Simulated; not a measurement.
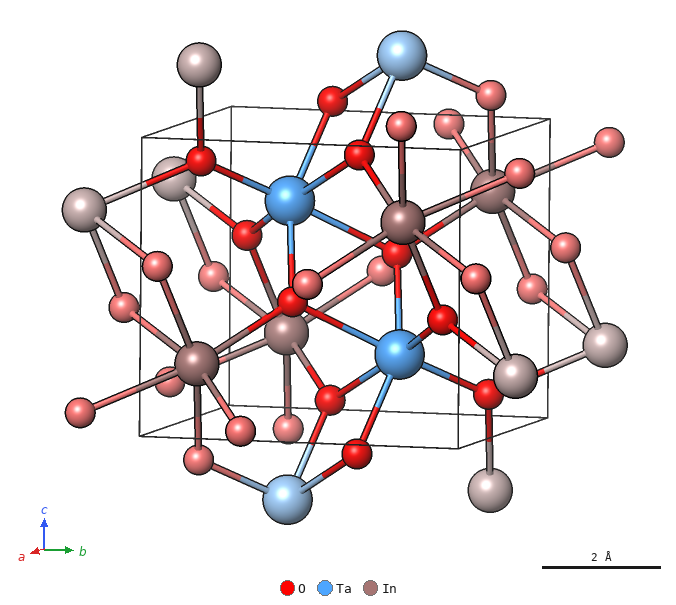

Shown here is a ball-and-stick view of the crystal, taken slightly off an axis. The simulation cell is drawn as a box. Atoms outside the box are added where they are bonded to one inside, in fainter colours.

```
CELL_PARAMETERS angstrom
4.79298 0.00000 0.00000
0.00000 5.73057 0.00000
-0.12727 0.00000 5.11577
ATOMIC_POSITIONS crystal
O 0.23977 0.11908 0.59863
O 0.76023 0.11908 0.90137
O 0.76023 0.88092 0.40137
O 0.23977 0.88092 0.09863
O 0.28482 0.39701 0.06319
O 0.71518 0.39701 0.43681
O 0.71518 0.60299 0.93681
O 0.28482 0.60299 0.56319
Ta 0.50000 0.67397 0.25000
Ta 0.50000 0.32603 0.75000
In 0.00000 0.17845 0.25000
In 0.00000 0.82155 0.75000
```

Method used: DFT, PAW plane waves, r2SCAN. It ran with an energy cutoff of 500 eV, 5×5×5 k-mesh, Fermi-Dirac smearing of 0.011 eV, no spin polarisation.

What net charge does each kind of atom have (Bader)?

Answer. Ta +3.03 e; In +2.06 e; O -1.30 to -1.25 e.

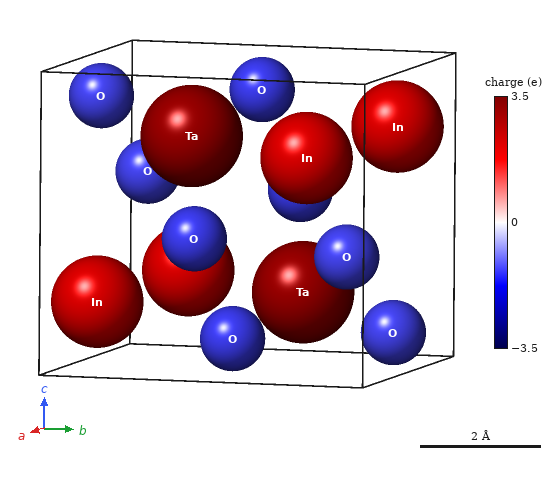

The atoms coloured by those charges.

Provenance: a measured structure from the Crystallography Open Database, scaled to 97.7 % of the listed volume; not relaxed. It was the input of a calculation with the program.

At this level of theory the cell isn't at rest (compressed, at 8 GPa), so its distances can differ from those at equilibrium, the more so the softer the solid.

The run behind this (12 atoms in its input) took 2.4 min on one thread (processor not recorded). The program was a development build.
